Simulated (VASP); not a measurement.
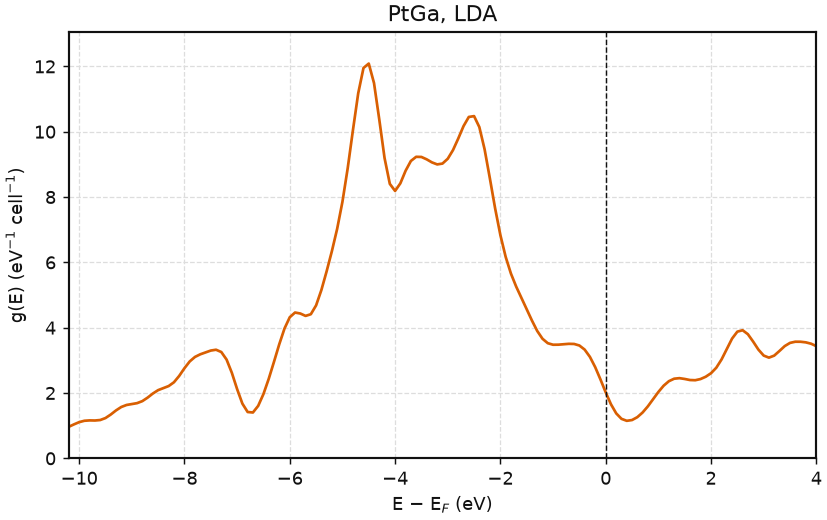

Density of states. Energies are counted from the Fermi level. The DOS curve is built from the levels of the k mesh with Gaussians 0.55 eV wide, which also blur the band edges; ripples of that width can come from the mesh.

System: PtGa, space group P2_13, 8 atoms in the cell.

```xyz
8
Lattice="4.9033 0.0000 0.0000 0.0000 4.9033 0.0000 0.0000 0.0000 4.9033" Properties=species:S:1:pos:R:3 pbc="T T T"
Ga    0.4569    0.4569    0.4569
Ga    1.9948    4.4464    2.9086
Ga    4.4464    2.9086    1.9948
Ga    2.9086    1.9948    4.4464
Pt    1.9535    1.9535    1.9535
Pt    0.4981    2.9498    4.4052
Pt    2.9498    4.4052    0.4981
Pt    4.4052    0.4981    2.9498
```

VASP; LDA, VASP PAW LDA potentials, release 64 (Ga_d, Pt), no spin polarisation, no spin-orbit coupling, 8×8×8 k mesh, 520 eV cutoff, Methfessel-Paxton smearing of 0.1 eV.

Q: What is the density of states at the Fermi level?

A: It is a metal. The density of states is about 2 per eV and cell at the Fermi level (mean within 0.1 eV) and changes fast nearby: within 0.3 eV it runs from 1.2 to 3.1 per eV and cell.

Spin-orbit coupling is left out, which matters for Pt. The cell is at −4 GPa in this functional. The cell was derived from a database entry in an earlier step, so it needn't be the measured one.

Time and hardware: the LDA band structure behind this (8 atoms in its input) took 2.2 min of wall time on 4 MPI ranks of AMD EPYC 9R45 (Zen 5). Command: `mpirun -np 4 vasp_std > vasp.out`. The host was shared with other jobs, which can slow a run.
